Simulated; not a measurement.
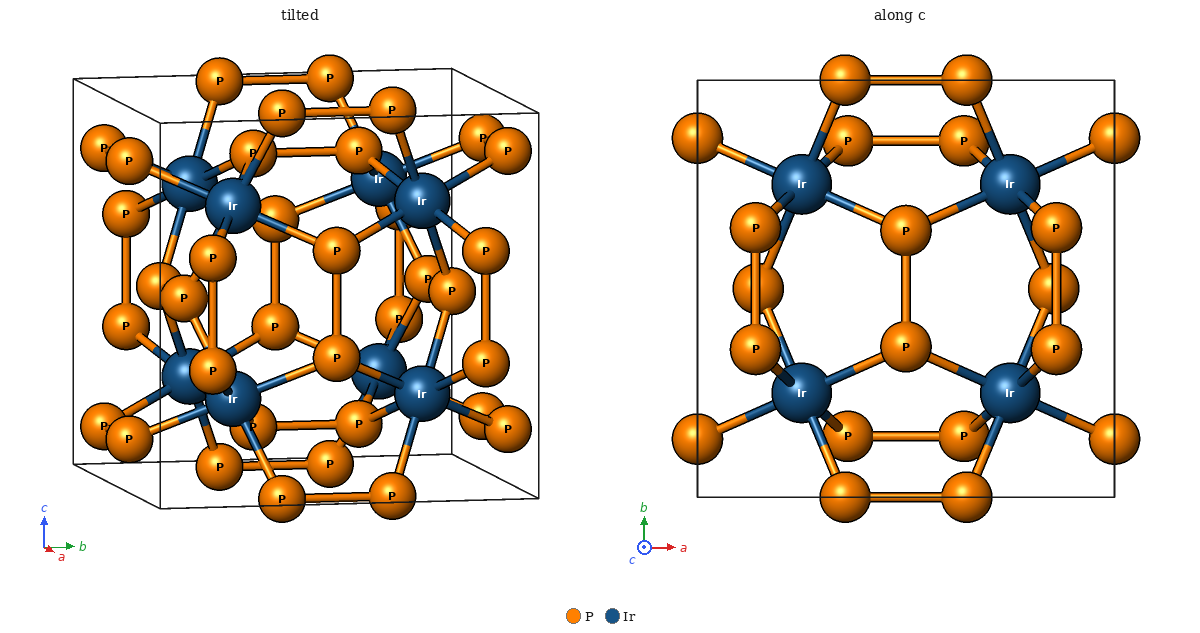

View slightly off an axis and along the c axis, drawn as a ball-and-stick model. Lines trace the edges of the conventional unit cell.

P$_{3}$Ir, space group Im-3 (No. 204), a = 8.043 Å, b = 8.043 Å, c = 8.043 Å, α = 90.00°, β = 90.00°, γ = 90.00°. Its origin is a structure listed in the Materials Project. Earlier steps of the study may have refined or changed the cell and positions. It went into a calculation with the program.

This one geometry was computed with an electronic-structure code (DFT, plane waves, PAW) at four levels of theory: PBE with spin-orbit coupling, r2SCAN, HSE06 and PBE. It was relaxed beforehand with r2SCAN.

### Which level gives the highest pressure at this volume, and what does that say about its equilibrium volume?

Highest: PBE with spin-orbit coupling (2.4 GPa) and PBE (2.4 GPa), which points to the largest equilibrium volume. Lowest, with the smallest volume: HSE06 (-2.6 GPa). Levels within 0.5 GPa of each other can't be told apart.

### How does the band gap change with the level of theory?

PBE: a gap of 0.12 eV, indirect; PBE with spin-orbit coupling: a gap of 0.18 eV, indirect; r2SCAN: a gap of 0.30 eV, indirect; HSE06: a gap of 0.72 eV, indirect.

### Collect the results in a table.

| level | cutoff (eV) | k-mesh of the run's cell | gap (eV) | pressure (GPa) |
| --- | --- | --- | --- | --- |
| PBE with spin-orbit coupling | 420 | 4×4×4 | 0.18 | 2.4 |
| r2SCAN | 500 | 4×4×4 | 0.30 | 0.0 |
| HSE06 | 420 | 4×4×4 | 0.72 | -2.6 |
| PBE | 420 | 4×4×4 | 0.12 | 2.4 |

Gaps are taken on the k-mesh, the band path or extra points of each run.

Cost: 4 timed runs behind this (inputs of 16 atoms) took 17 s to 2.7 min of wall time each, on one NVIDIA H100 GPU, with 2 threads of AMD EPYC 7R13 (Zen 3). Of these: r2SCAN single point, 17 s; PBE band structure, 25 s; HSE06 single point, 2.7 min. Each time covers all that its run computed. The hosts were shared with other jobs. The program was a development build.
